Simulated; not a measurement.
Consider this structure.

```
CELL_PARAMETERS angstrom
3.61533 0.00000 0.00000
-1.80767 3.13097 0.00000
0.00000 0.00000 5.98452
ATOMIC_POSITIONS crystal
Hf 0.00000 0.00000 0.00000
S 0.66667 0.33333 0.75620
S 0.33333 0.66667 0.24380
```

Q: What crystal do these data define?

A: The solid is HfS₂. Space group P-3m1 (No. 164), lattice primitive hexagonal. Prototype: cadmium iodide (CdI₂, 1T) type. The cell comprises 1 formula unit: 1 Hf, 2 S. The polyhedra are HfS6 octahedra; they share edges. The neighbours of Hf are six S in an octahedral arrangement at 2.55 Å. The coordination shell of S holds three Hf in a trigonal pyramidal arrangement at 2.55 Å. Some metal-metal contacts may not be counted. The contacts within bonding distance build HfS2 layers parallel to (001).

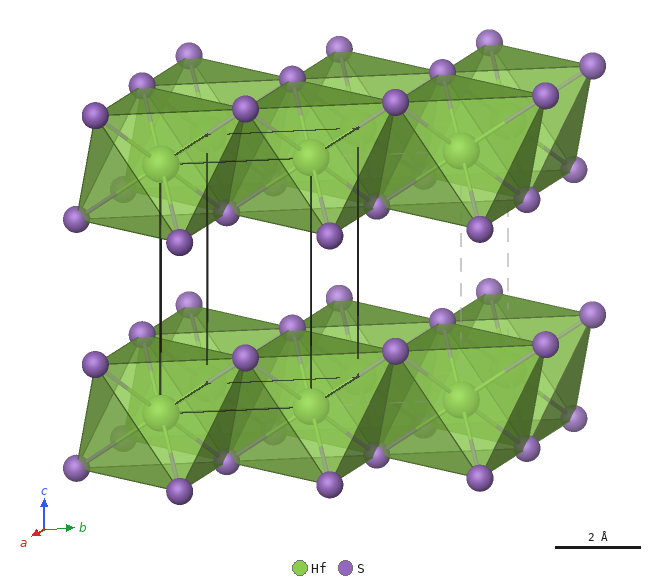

The image is a polyhedral drawing of a crystal, viewed slightly off an axis. A block of 1×2×1 cells is shown, with one conventional unit cell in solid outline. Some atoms of the next cells are drawn as well.

Its origin is a structure listed in the Materials Project. Earlier steps of the study may have refined or changed the cell and positions. It was set up as input for a calculation with the program.

The run behind this (3 atoms in its input) lasted 15 min of wall time on one thread of Arm Neoverse V1, with a peak memory of 0.66 GiB. The command was `dft run input.yaml --threads 1 --pin off --max-ram 2560MiB --backend cpu --events-out ev --progress --plain --runs-dir out`. The host was shared, so the time is rough. The program was a development build.
